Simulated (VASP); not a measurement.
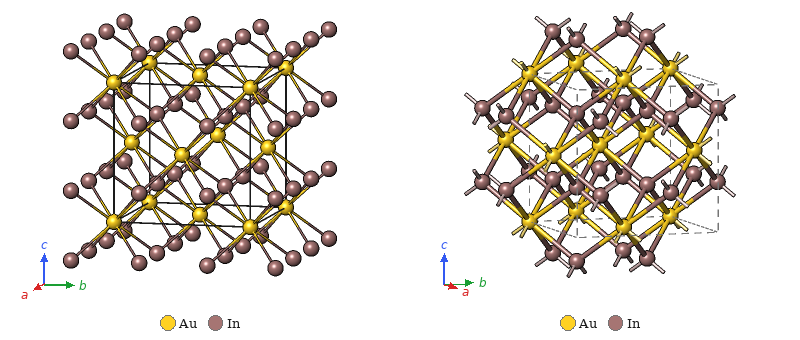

Left: the structure. Right: its underlying net. Nodes are coloured by element. Edges to nodes outside the piece are drawn as stubs.

In2Au (space group Fm-3m, No. 225): coordinates from a relaxation with VASP Kohn-Sham DFT of a periodic cell, rev-vdW-DF2, VASP PAW PBE potentials, recommended (VASP).

Bonds are taken as Au–In below 3.2 Å. Atoms with one bond or none are removed and atoms with two bonds are replaced by edges, until no such atom is left.

The result is a binodal (4,8)-connected, three-periodic net: In is a 4-connected node; Au is an 8-connected node, in the ratio 2:1. It is the flu net, known from fluorite. It is a single net, without interpenetration.

```
node  links  point symbol  coordination sequence
  In      4            4⁶          4 22 24 82 64
  Au      8    4¹²·6¹²·8⁴         8 12 48 42 128
```

Cost: the rev-vdW-DF2 cell relaxation behind this (3 atoms in its input) needed 7.4 min on one MPI rank of Intel Xeon 6975P-C (Granite Rapids). Command: `mpirun -np 1 vasp_std > vasp.out`. The host was shared with other jobs.
